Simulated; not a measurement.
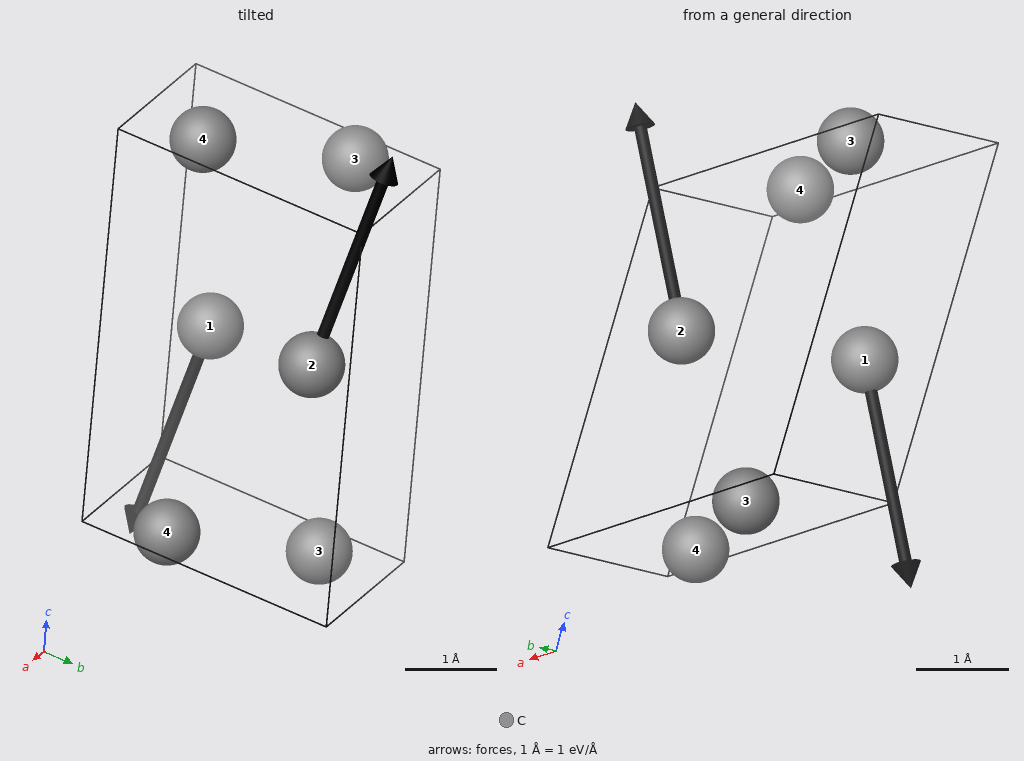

The image is a spheres-only drawing of a crystal, viewed slightly off an axis and from a general direction. Thin lines show the cell (the run's own, in a reduced setting), with boundary atoms drawn in all their periodic places. The arrows are the computed forces on the atoms.

System: C. All computed values are from the program, DFT PBE, scalar-relativistic, plane waves, PAW. Settings: a 420 eV plane-wave basis, k-points about 0.14 Å⁻¹ apart, Gaussian smearing of 0.1 eV, no spin polarisation.

> Judging by the arrows, is the geometry relaxed?

No. The atoms still feel forces of up to about 2.3 eV/Å, far above a usual threshold of 0.01 to 0.03 eV/Å.

> Find the atom with the largest force.

C1 and C2, about 2.3 eV/Å.

Its origin is a structure listed in the Materials Project, with elements exchanged, so it need not be a known form of the compound. The cell was then strained or its atoms displaced on purpose. It was run through an electronic-structure code as a DFT input.

Time and hardware: the PBE single point behind this (4 atoms in its input) took 7.1 s on one thread (processor not recorded). The command was `dft run input.yaml --threads 1 --pin off --max-ram 1331MiB --backend cpu --events-out ev --progress --plain --runs-dir out`. The program was a development build.
